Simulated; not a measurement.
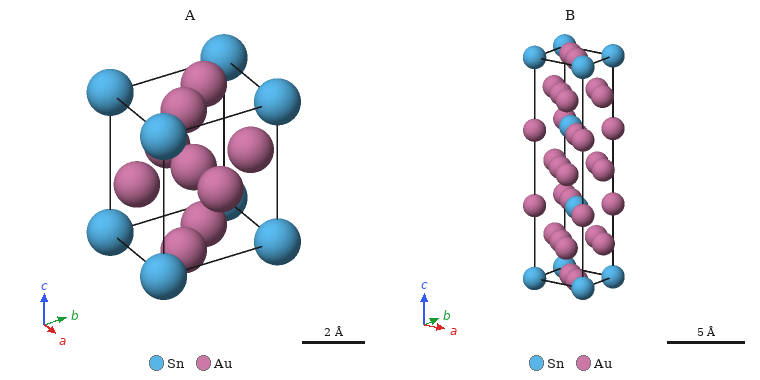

Two structures of SnAu5, each relaxed to rest (conventional cells in solid outline, small ones repeated, not to one scale). Method: DFT PBE, scalar-relativistic, plane waves, PAW, without spin polarisation.

Name structures A and B.

Answer. A: CaCu₅ type, P6/mmm. B: 18 atoms a cell on a rhombohedral (trigonal R) lattice, R32.

Which structure is more stable?

Answer. B is lower, by 87 meV/atom at this level of theory (energies at zero smearing). Volumes: A 21.2, B 18.9 Å³/atom.

One or both may be structure types tried for this composition rather than known phases.

Time and hardware: of two timed runs behind this (PBE cell relaxation), the shorter needed 3.6 min of wall time and the longer 22 min, on one thread of Arm Neoverse V1 or Intel Xeon Platinum 8175M (Skylake/Cascade Lake). Shared hosts; development build.
